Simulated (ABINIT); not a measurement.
# Run report: Os, geometry relaxation

The run: geometry relaxation of Os (2 atoms in the cell). Method and program: Kohn-Sham DFT of a periodic cell, PBE with D3(BJ), JTH PAW PBE v2.0, no spin polarisation (ABINIT 10.8.3).

The structure derives from an entry of the Crystallography Open Database. The input holds or restrains some coordinates.

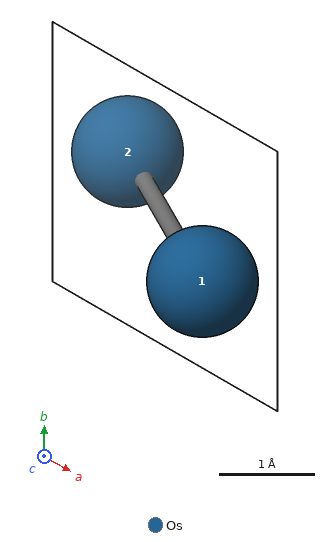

Fig. 1: The starting structure (ball-and-stick view of the cell of the calculation, along the c axis; atoms are numbered from 1 in the order of the input). An atom can appear more than once, as a periodic image. Near neighbours in the periodic cell (some may lie outside the picture): Os has 12 Os at 2.68 to 2.73 Å.

### Input file
```python
import json, os
import numpy as np
from ase.constraints import FixSymmetry
from ase.optimize import LBFGS
from ase.filters import FrechetCellFilter
from ase.units import GPa
from ase.calculators.mixing import SumCalculator
from dftd3.ase import DFTD3
from ase.calculators.abinit import Abinit, AbinitProfile
from ase import Atoms

atoms = Atoms(['Os', 'Os'],
              cell=[[2.7341, 0.0, 0.0], [-1.36705, 2.3678000565, 0.0], [0.0, 0.0, 4.3197]],
              scaled_positions=[[0.6666666667, 0.3333333333, 0.75], [0.3333333333, 0.6666666667, 0.25]],
              pbc=True)

profile = AbinitProfile(command='abinit', pp_paths=[os.path.abspath('pseudos')])
params = dict(
    pps='pawxml', xc='PBE',
    chksymtnons=0,
    tolsym=1e-05,
    ecut=408.1708,
    pawecutdg=816.3416,
    pawxcdev=0,
    pawovlp=-1,
    kptopt=1,
    ngkpt=[11, 11, 6],
    nshiftk=1,
    shiftk=[0.0, 0.0, 0.0],
    ixc=11,
    nband=12,
    occopt=3,
    tsmear=0.05,
    nstep=100,
    tolvrs=1e-09,
    prtwf=0,
    prtden=0,
    ecutsm=0.5,
)

atoms.calc = SumCalculator([Abinit(profile=profile, directory='run', **params), DFTD3(method='pbe', damping='d3bj')])
atoms.set_constraint(FixSymmetry(atoms, symprec=1e-4))
opt = LBFGS(FrechetCellFilter(atoms), trajectory='opt.traj')
converged = opt.run(fmax=0.01, steps=30)
print('converged', converged)
print('cell (A)', np.round(atoms.cell[:], 5).tolist())
energy = atoms.get_potential_energy()
forces = atoms.get_forces()
stress = atoms.get_stress()
print(f'energy {energy:.6f} eV')
print('forces (eV/A)')
print(np.round(forces, 5))
print('stress (GPa, Voigt, tension positive)', np.round(stress / GPa, 4))
json.dump(dict(energy=energy, forces=forces.tolist(), stress=stress.tolist(), cell=atoms.cell.tolist(), frac=atoms.get_scaled_positions(wrap=False).tolist()), open('results.json', 'w'))
```

### File abinit.in
```
chksymtnons 0
ecut 408.1708 eV
ecutsm 0.5
ixc 11
kptopt 1
natom 2
nband 12
ngkpt
11 11 6
nshiftk 1
nsppol 1
nstep 100
occopt 3
pawecutdg 816.3416 eV
pawovlp -1
pawxcdev 0
prtden 0
prtwf 0
shiftk
0.0 0.0 0.0
tolsym 1e-05
tolvrs 1e-09
tsmear 0.05 eV
#Definition of the unit cell
acell
1.00000000000000 1.00000000000000 1.00000000000000 Angstrom
rprim
2.73653537152777 0.00000000000000 -0.00000000000000
-1.36826768576388 2.36990915009773 -0.00000000000000
-0.00000000000000 0.00000000000000 4.32532426987757
chkprim 0 # Allow non-primitive cells
#Definition of the atom types
ntypat 1
znucl 76
#Enumerate different atomic species
typat
 1 1
pseudos "./pseudos/Os.GGA_PBE-JTH.xml"
#Definition of the atoms
xcart
2.58565119318501 1.49282641211728 6.13025870662814
0.00000000025857 2.98565282438384 2.04341956887605
chkexit 1 # abinit.exit file in the running directory terminates after the current SCF
```

Run as:
```bash
python run.py
```

### Output
```
Step          Energy          fmax
LBFGS:    0     -859.090356        0.139452
LBFGS:    1     -859.090922        0.033789
LBFGS:    2     -859.090726        0.004480
converged True
cell (A) [[2.73654, 0.0, -0.0], [-1.36827, 2.36991, -0.0], [-0.0, 0.0, 4.32532]]
energy -859.090726 eV
forces (eV/A)
[[ 0. -0.  0.]
 [-0.  0. -0.]]
stress (GPa, Voigt, tension positive) [ 0.0323  0.0323 -0.0512  0.      0.      0.    ]
```

### Trajectory as extended XYZ (Å, eV, eV/Å), 3 frames, from step=0 to step=2
```
2
Lattice="2.7341 0.0000 0.0000 -1.3671 2.3678 0.0000 0.0000 0.0000 4.3197" Properties=species:S:1:pos:R:3:forces:R:3 step=0 energy=-859.09036
Os    1.3671    0.7893    3.2398    0.0000   0.0000   0.0000
Os    0.0000    1.5785    1.0799    0.0000   0.0000   0.0000
2
Lattice="2.7361 0.0000 0.0000 -1.3681 2.3695 0.0000 0.0000 0.0000 4.3240" Properties=species:S:1:pos:R:3:forces:R:3 step=1 energy=-859.09092
Os    1.3681    0.7898    3.2430    0.0000   0.0000   0.0000
Os    0.0000    1.5797    1.0810    0.0000   0.0000   0.0000
2
Lattice="2.7365 0.0000 0.0000 -1.3683 2.3699 0.0000 0.0000 0.0000 4.3253" Properties=species:S:1:pos:R:3:forces:R:3 step=2 energy=-859.09073
Os    1.3683    0.7900    3.2440    0.0000   0.0000   0.0000
Os    0.0000    1.5799    1.0813    0.0000   0.0000   0.0000
```

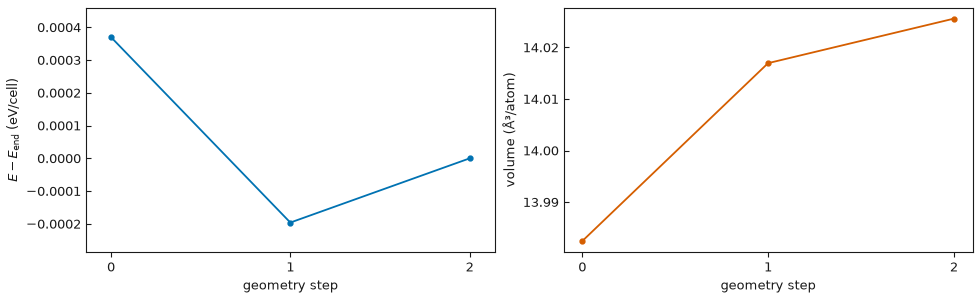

Fig. 2: Progress of the restrained relaxation, step by step (steps are counted from 0). The energy falls by 0.4 meV per cell of the calculation in 2 geometry steps. All forces vanish by symmetry, so only the cell relaxes. The atoms keep their places relative to the cell (all moves are under 0.005 Å). Cell: a = b 2.734 → 2.737 Å (+0.1 %), c 4.320 → 4.325 Å (+0.1 %). Volume +0.3 %. The space group stays P6_3/mmc (No. 194). (Atoms are counted from 1 in the order of the input.)

### Summary

| quantity | value |
| --- | --- |
| outcome | converged under the restraints of the input |
| space group (tolerance 0.01 Å) | P6₃/mmc (194) |
| electrons treated | 16 |
| free energy | −859.0911 eV |
| dispersion energy | −1.3041 eV |
| gap on the k-point mesh | none (metallic) |
| pressure | 0.00 GPa |
| final volume | 28.05 Å³ |
| largest force (length of the vector) at the end, held atoms and coordinates included | under 0.001 eV/Å |
| final cell | a = 2.737 Å, b = 2.737 Å, c = 4.325 Å, α = 90.00°, β = 90.00°, γ = 120.00° |
| hardware | 1 thread of Arm Neoverse V2, 24 GiB of memory available, shared host |
| wall time | 28 s |
| peak memory | 0.1 GiB |

### Remarks

Spin–orbit coupling is left out, which matters for Os.
